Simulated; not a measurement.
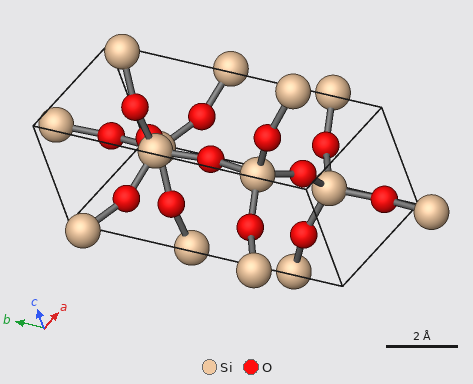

Structure drawing (ball-and-stick), viewed from a general direction. The wireframe shows the conventional unit cell. The bonded neighbours beyond the faces are included.

The structure is one of SiO₂. It is primitive monoclinic, space group Pm (No. 6). Counting shared atoms by their share gives 4 Si, 8 O, or 12 atoms. About every Si there are four O in a tetrahedral arrangement at about 1.6 Å. Each O atom is coordinated by two Si in a bent arrangement at about 1.6 Å. The bonds build a three-dimensional framework.

The model was built from a structure listed in the Materials Project. The cell was then strained or its atoms displaced on purpose. The program was used for an electronic-structure calculation on it.

Cost: the run behind this (12 atoms in its input, 3 SCF iterations) needed 2 min of wall time on 2 threads of Arm Neoverse V1, with a peak memory of 0.63 GiB. The host was shared with other jobs. The program was a development build.
